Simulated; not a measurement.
# PbS: what the fields show

The calculation's input:

```
crystal:
  lattice:
    - [4.06993, 0.0, 0.0]
    - [0.0, 5.68982, 5.5736]
    - [0.0, -5.68982, 5.5736]
  atoms:
    - { symbol: Pb, position: [0.0, 0.66311, 0.33915] }
    - { symbol: Pb, position: [0.0, 0.33914999999999995, 0.66311] }
    - { symbol: Pb, position: [0.5, 0.13739, 0.13739] }
    - { symbol: Pb, position: [0.0, 0.82373, 0.82373] }
    - { symbol: S, position: [0.5, 0.77482, 0.11785000000000004] }
    - { symbol: S, position: [0.5, 0.11785000000000004, 0.77482] }
    - { symbol: S, position: [0.0, 0.3109, 0.3109] }
    - { symbol: S, position: [0.5, 0.63725, 0.63725] }
kpoints:
  mp_grid:
    grid: [6, 4, 4]
    shift: [0.0, 0.0, 0.0]
  band_path:
    path:
      - [0.0, 0.0, 0.0]
      - [0.0, 0.5, 0.0]
      - [0.5, 0.5, 0.0]
      - [0.5, 0.0, 0.0]
      - [0.5, 0.5, -0.5]
    npoints: 10
hamiltonian:
  xc: pbesol
  pseudopotentials:
    kind: paw
scf:
  n_extra_bands: 8
  occupations:
    method: fixed
output:
  write_density: true
  write_potential: true
  volumetric_format: npy
  elf: true
```

Command:

```sh
python pbs.py
```

Below, planes, directions and counts refer to the conventional cell (a = 4.07 Å, b = 11.38 Å, c = 11.15 Å, α = 90.00°, β = 90.00°, γ = 90.00°).

Space group Amm2; a cell that goes back to a database of computed crystals (as listed there, or changed since), not necessarily the ambient phase.

The calculation used DFT PBEsol, plane waves, PAW.

The density is the valence pseudo-density of a PAW calculation; it isn't the true density close to the nuclei.

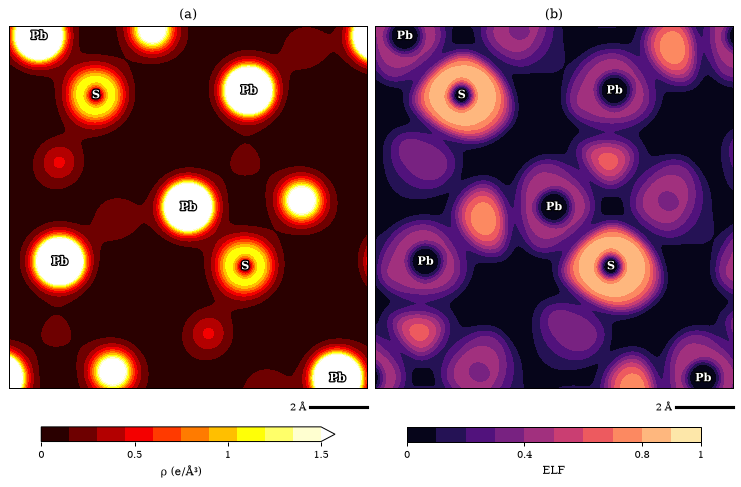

Figure 1. (a) valence pseudo-density; (b) ELF on the (111) plane of the conventional cell.

> What does the map show?

- The plane passes through Pb and S nuclei.
- Atoms just off the plane (Pb, 0.7 Å away) can leave unmarked features too.
- Pb–S (2.89 Å): ρ at the midpoint is about 0.26 e/Å³; the ELF peaks at about 0.85 in the valence shell of S, 0.9 Å from its nucleus, and drops to about 0.25 between the two atoms.
- Between the atoms the lowest density in this plane is 0.004 e/Å³.

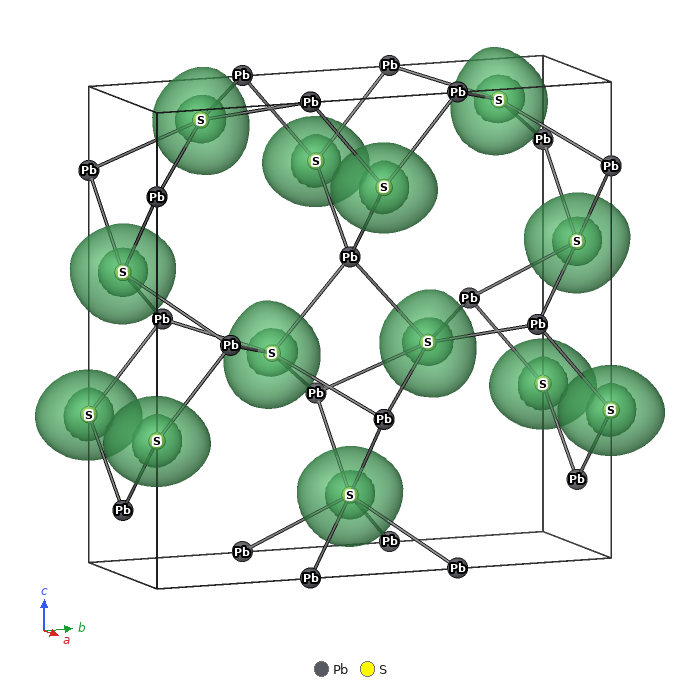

Figure 2. Isosurface of the electron localisation function at 0.75 (green), seen slightly off an axis. Core shells and regions of very low density are left out. Sticks mark near contacts.

> Describe the localisation domains.

The ELF exceeds this value in eight regions wrapped around S (the valence shell of each), counted in one cell of 16 atoms. Any copies at cell faces, edges or corners count once. Along the contacts the grid gives the following. Pb–S (2.81 Å): the ELF peaks at about 0.85 in the valence shell of S, 0.8 Å from its nucleus, and drops to about 0.25 between the two atoms.

> Does the calculation make it a metal, or give it a gap?

It is gapped, with a Kohn–Sham gap of 0.46 eV on the k-point mesh, an upper bound to the gap of this method.

Cost: the run behind this (8 atoms in its input) took 99 s (wall time) on one thread of Arm Neoverse N1. The host was shared, and the program was a development build.
